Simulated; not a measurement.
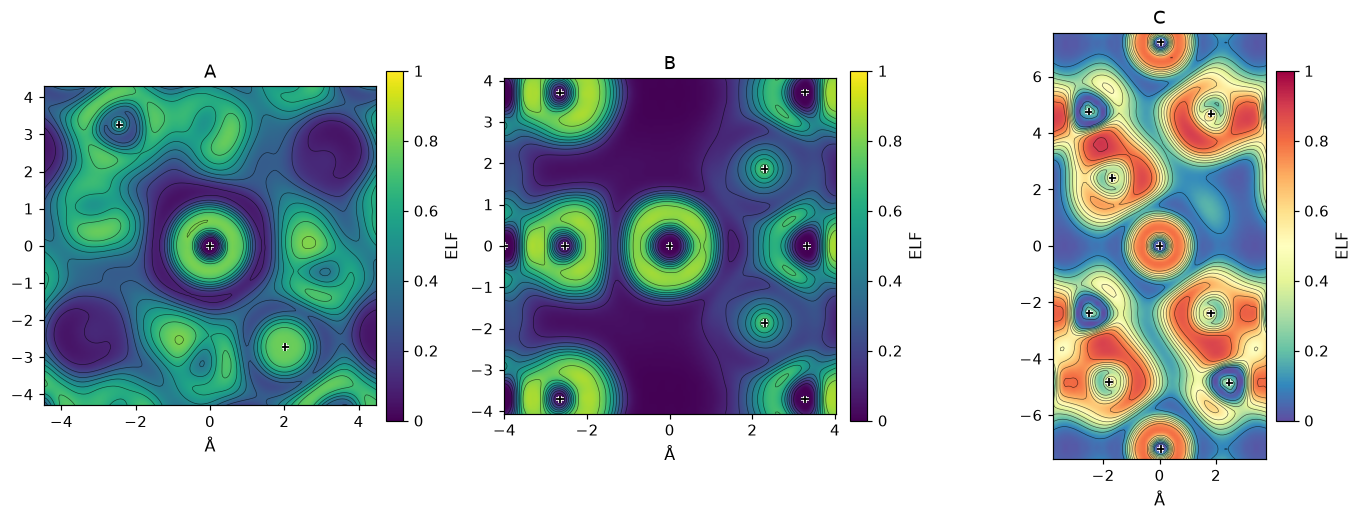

The ELF of 3 systems, each on a plane through atoms (crosses mark nuclei in the plane).

The calculation used DFT PBEsol, scalar-relativistic, plane waves, PAW.

System 1: Eu4Al7Si8 (cell with a defect), the (011) plane of the calculation cell. No Hubbard U on the f states and no spin–orbit coupling; spin-polarised.

```cif
data_structure
_symmetry_space_group_name_H-M 'P 1'
_symmetry_Int_Tables_number 1
_cell_length_a 6.8633
_cell_length_b 8.3231
_cell_length_c 8.3231
_cell_angle_alpha 120.000
_cell_angle_beta 90.000
_cell_angle_gamma 90.000
_cell_volume 411.75
loop_
_atom_site_label
_atom_site_type_symbol
_atom_site_fract_x
_atom_site_fract_y
_atom_site_fract_z
_atom_site_occupancy
Eu1 Eu 0.99837 0.50114 0.50057 1
Eu2 Eu 0.99837 0.99943 0.50057 1
Eu3 Eu 0.00404 0.50000 0.00000 1
Eu4 Eu 0.99837 0.99943 0.99886 1
Al1 Al 0.35889 0.66295 0.32590 1
Al2 Al 0.35889 0.17410 0.83705 1
Al3 Al 0.35889 0.66295 0.83705 1
Al4 Al 0.63145 0.32938 0.17062 1
Al5 Al 0.63145 0.84125 0.17062 1
Al6 Al 0.63145 0.32938 0.65875 1
Al7 Al 0.63627 0.83333 0.66667 1
Si1 Si 0.75431 0.16667 0.33333 1
Si2 Si 0.73810 0.66528 0.33056 1
Si3 Si 0.73810 0.16944 0.83472 1
Si4 Si 0.73810 0.66528 0.83472 1
Si5 Si 0.26593 0.32469 0.17531 1
Si6 Si 0.26593 0.85061 0.17531 1
Si7 Si 0.26593 0.32469 0.64939 1
Si8 Si 0.26305 0.83333 0.66667 1
```

System 2: La3Ni4B4N4 (cell with a defect), the (110) plane of the calculation cell. Computed without spin polarisation.

```
La Ni B N
1.0
     3.71346   -3.71346    0.00000
     3.71346    3.71346    0.00000
     0.00000    0.00000    7.33036
La Ni B N
3 4 4 4
Cartesian
  5.5650 -0.0004 1.3446
  3.7093 1.8570 6.1184
  3.7088 -1.8568 6.1181
  0.0047 0.0000 3.6392
  3.7001 0.0000 3.6386
  1.8522 1.8478 3.6391
  1.8522 -1.8476 3.6386
  3.7089 -1.8568 2.6399
  3.7087 1.8566 2.6402
  1.8525 0.0001 4.6208
  5.5657 0.0002 4.6698
  3.7089 1.8573 1.2619
  3.7078 -1.8578 1.2616
  5.5654 -0.0006 6.1354
  1.8531 0.0014 6.0208
```

System 3: LaEu4Si15Rh5, the (011̄) plane of the calculation cell. No Hubbard U on the f states and no spin–orbit coupling; spin-polarised.

```cif
data_structure
_symmetry_space_group_name_H-M 'P 1'
_symmetry_Int_Tables_number 1
_cell_length_a 8.2308
_cell_length_b 8.2314
_cell_length_c 8.2310
_cell_angle_alpha 106.788
_cell_angle_beta 110.830
_cell_angle_gamma 110.829
_cell_volume 428.58
loop_
_atom_site_label
_atom_site_type_symbol
_atom_site_fract_x
_atom_site_fract_y
_atom_site_fract_z
_atom_site_occupancy
Eu1 Eu 0.99986 0.00113 0.00128 1
Eu2 Eu 0.79970 0.60106 0.20120 1
Eu3 Eu 0.39969 0.80097 0.60126 1
Eu4 Eu 0.59986 0.20105 0.40136 1
La1 La 0.19978 0.40214 0.80237 1
Rh1 Rh 0.00012 0.65507 0.65527 1
Rh2 Rh 0.79976 0.25505 0.85493 1
Rh3 Rh 0.39944 0.45471 0.25495 1
Rh4 Rh 0.59980 0.85473 0.05528 1
Rh5 Rh 0.19979 0.05483 0.45505 1
Si1 Si 0.19978 0.81608 0.21630 1
Si2 Si 0.99788 0.41657 0.41370 1
Si3 Si 0.60286 0.61846 0.81679 1
Si4 Si 0.79668 0.01344 0.61558 1
Si5 Si 0.40169 0.21537 0.01869 1
Si6 Si 0.89943 0.06303 0.36293 1
Si7 Si 0.69976 0.66312 0.56340 1
Si8 Si 0.30061 0.86605 0.96439 1
Si9 Si 0.50013 0.26305 0.76361 1
Si10 Si 0.09894 0.46333 0.16544 1
Si11 Si 0.30008 0.36337 0.46323 1
Si12 Si 0.09948 0.96271 0.66328 1
Si13 Si 0.69980 0.16315 0.06338 1
Si14 Si 0.89791 0.56416 0.86356 1
Si15 Si 0.50163 0.76520 0.26625 1
```

Match each panel to its system.

Answer. Panel A is system 3, LaEu4Si15Rh5: the plane holds Eu, Rh and Si. Panel B is system 2, La3Ni4B4N4: the plane holds La, Ni, B and N. Ni–B (2.09 Å): the ELF peaks at about 0.70 in the valence shell of B, 0.7 Å from its nucleus, and is about 0.35 at the midpoint. Panel C is system 1, Eu4Al7Si8: the plane holds Eu, Al and Si. Al–Si (2.49 Å): the ELF peaks at about 0.90 between the atoms.

Wall times: PBEsol relaxation (2 runs, 15 to 19 atoms), 23 to 29 s each on 8 threads of Intel Xeon 6975P-C (Granite Rapids); PBEsol cell relaxation (25 atoms), 9 min on 8 threads of Intel Xeon Platinum 8488C (Sapphire Rapids). Launch command: `dft run input.yaml --threads 8 --pin off --max-ram 14336MiB --backend cpu --events-out ev --progress --plain --runs-dir out`. This isn't a like-for-like benchmark. The hosts were shared, so the times are rough. The program was a development build.
